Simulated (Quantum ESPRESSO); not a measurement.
# A series of single points on Pt

System: Pt (Fm-3m, 1 atom in the cell).
Method: Kohn-Sham DFT of a periodic cell, PBE, SSSP 1.3 efficiency PBE, no spin polarisation (Quantum ESPRESSO 7.5).

The 7 runs differ only in the geometry, by an even scaling of the cell at fixed fractional positions. The structure derives from an entry of the Crystallography Open Database.

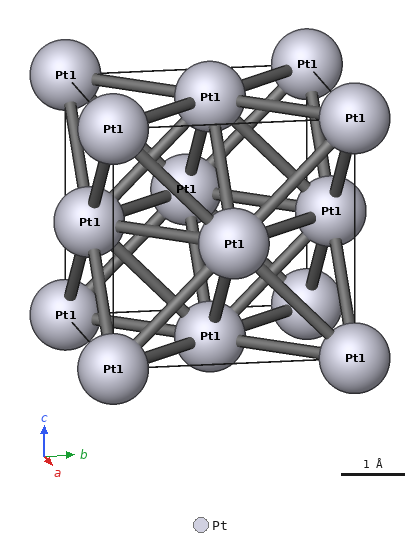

Figure 1. The structure of run 4 (ball-and-stick view of the cell 4 times as large as that of the calculation, set on its symmetry axes, seen slightly off an axis; atoms are numbered from 1 in the order of the input).

**Input of run 4**
```
&CONTROL
  calculation = 'scf'
  prefix = 'pwscf'
  outdir = './tmp'
  pseudo_dir = './pseudo'
  tprnfor = .true.
  tstress = .true.
  disk_io = 'nowf'
/
&SYSTEM
  ibrav = 0
  nat = 1
  ntyp = 1
  ecutwfc = 55
  ecutrho = 440
  nbnd = 14
  occupations = 'smearing'
  smearing = 'fd'
  degauss = 0.00367493
/
&ELECTRONS
  conv_thr = 2d-10
  electron_maxstep = 120
  mixing_beta = 0.5
/
ATOMIC_SPECIES
Pt   195.0840 pt_pbe_v1.4.uspp.F.UPF
CELL_PARAMETERS angstrom
   0.0000000000    1.9609000000    1.9609000000
   1.9609000000    0.0000000000    1.9609000000
   1.9609000000    1.9609000000    0.0000000000
ATOMIC_POSITIONS crystal
Pt     0.0000000000    0.0000000000    0.0000000000
K_POINTS automatic
12 12 12 0 0 0
```

Command:
```bash
OMP_NUM_THREADS=1 pw.x -in pw.in > pw.out
```

Lattice vectors (Å) and fractional positions of run 4:
```
   0.000000    1.960900    1.960900
   1.960900    0.000000    1.960900
   1.960900    1.960900    0.000000
Pt  0.000000  0.000000  0.000000
```

Run 5 differs from it as follows:
```diff
-   0.0000000000    1.9609000000    1.9609000000
-   1.9609000000    0.0000000000    1.9609000000
-   1.9609000000    1.9609000000    0.0000000000
+   0.0000000000    1.9738864712    1.9738864712
+   1.9738864712    0.0000000000    1.9738864712
+   1.9738864712    1.9738864712    0.0000000000
```

**Results, with one run withheld**

```csv
run,volume per atom (Å³),"free energy per atom, from the lowest run given (meV)",pressure (GPa)
1,14.175,127.58,31.20
2,14.477,76.28,23.05
3,14.778,39.43,15.83
4,15.080,15.39,9.44
5,15.381,?,?
6,15.683,0.00,−1.21
7,15.985,6.18,−5.63
```

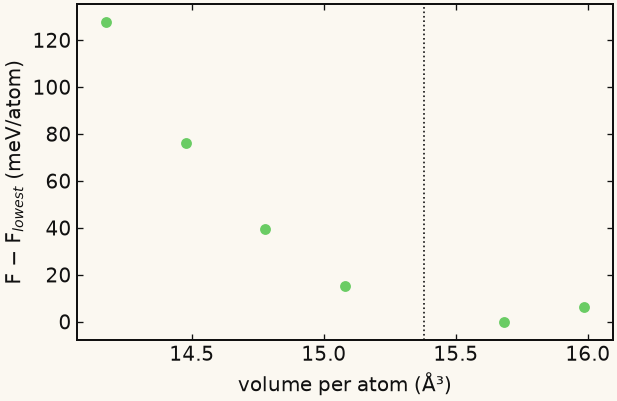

Figure 2. Free energy per atom of the runs given; the dotted line marks run 5.

Fit the runs given and predict run 5.

A cubic polynomial in V^(−2/3) (the Birch–Murnaghan form), fitted to the 6 runs given, misses them by at most 0.04 meV per atom. With x = V^(−2/3) − 0.16436 Å⁻², it reads F = 20.086 + 9497 x + 1.1289e+06 x² + 4.3561e+06 x³ (meV per atom). At run 5 it gives 2.69 meV per atom, and the run itself gives 2.68. The slope of the fit gives a pressure −dF/dV of 3.99 GPa there, and the run prints 3.79 GPa. The two needn't agree exactly: the fit is approximate, and the printed stress carries an error of its own. The fit has its minimum at 15.618 Å³ per atom, where V d²F/dV² gives 251 GPa: the bulk modulus at this level, since symmetry fixes the shape and the positions.

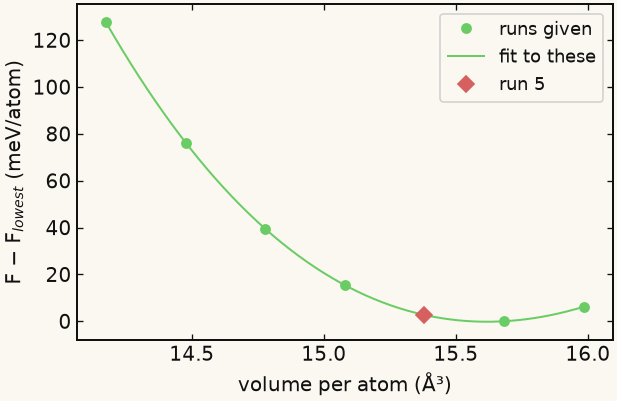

Figure 3. The fit and the withheld run.

**Some lines of the output (run 5)**
```
[...]
     unit-cell volume          =     103.7990 (a.u.)^3
     number of k points=    72  Fermi-Dirac smearing, width (Ry)=  0.0037
     total energy              =    -210.53083170 Ry
     total energy              =    -210.69554908 Ry
     total energy              =    -210.69699421 Ry
     total energy              =    -210.69703435 Ry
     total energy              =    -210.69703755 Ry
     total energy              =    -210.69703769 Ry
     total energy              =    -210.69703770 Ry
     the Fermi energy is    22.0044 ev
!    total energy              =    -210.69703770 Ry
     The total energy is F=E-TS. E is the sum of the following terms:
     Computing stress (Cartesian axis) and pressure
          total   stress  (Ry/bohr**3)                   (kbar)     P=       37.86
```

Notes on the run: negative rho. Spin–orbit coupling is left out, which matters for Pt.

Timing: 7 timed runs behind this (PBE single point) needed 6.1 to 6.6 s of wall time each (median 6.5 s), on one thread of AMD EPYC 9R45 (Zen 5). The hosts were shared with other jobs.
